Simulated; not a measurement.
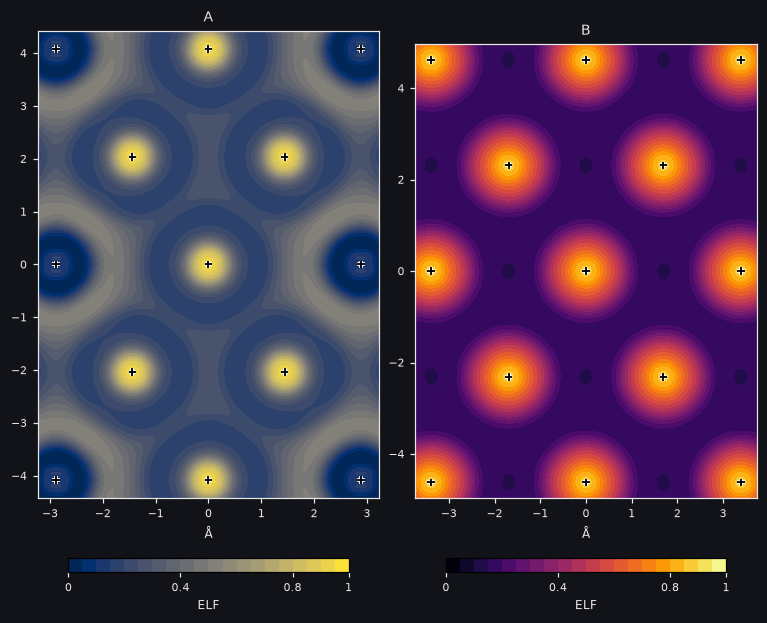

The electron localisation function of 2 systems, each on a plane through atoms (crosses mark nuclei in the plane).

Theory: DFT PBEsol, scalar-relativistic, plane waves, PAW.

System 1: AlCu₃, the (101) plane of the conventional cell. Space group Fm-3m; a cell that goes back to a database of computed crystals (as listed there, or changed since), not necessarily the ambient phase; computed without spin polarisation.

System 2: Ag, the (011̄) plane of the conventional cell. Space group I4/mmm; a structure from a database of computed crystals, not necessarily the ambient phase; changed on purpose from its base cell (strain +0.050 along x and y, -0.025 along z, atoms carried along); computed pressure about −7 GPa in this cell; computed without spin polarisation.

> Which map belongs to which system?

Panel A is system 1, AlCu₃: the plane holds Al and Cu. Al–Cu (2.50 Å): the ELF is about 0.40 at the midpoint. Panel B is system 2, Ag: the plane holds Ag. Ag–Ag (2.86 Å): the ELF is about 0.15 at the midpoint; no localised pair shows between them.

Wall-clock times: PBEsol single point, 6.2 s on 2 threads of Intel Xeon 6975P-C (Granite Rapids); PBEsol cell relaxation (4 atoms), 35 s on one thread of AMD EPYC 7R43 (Zen 3). This isn't a like-for-like benchmark. The hosts were shared, and the program was a development build.
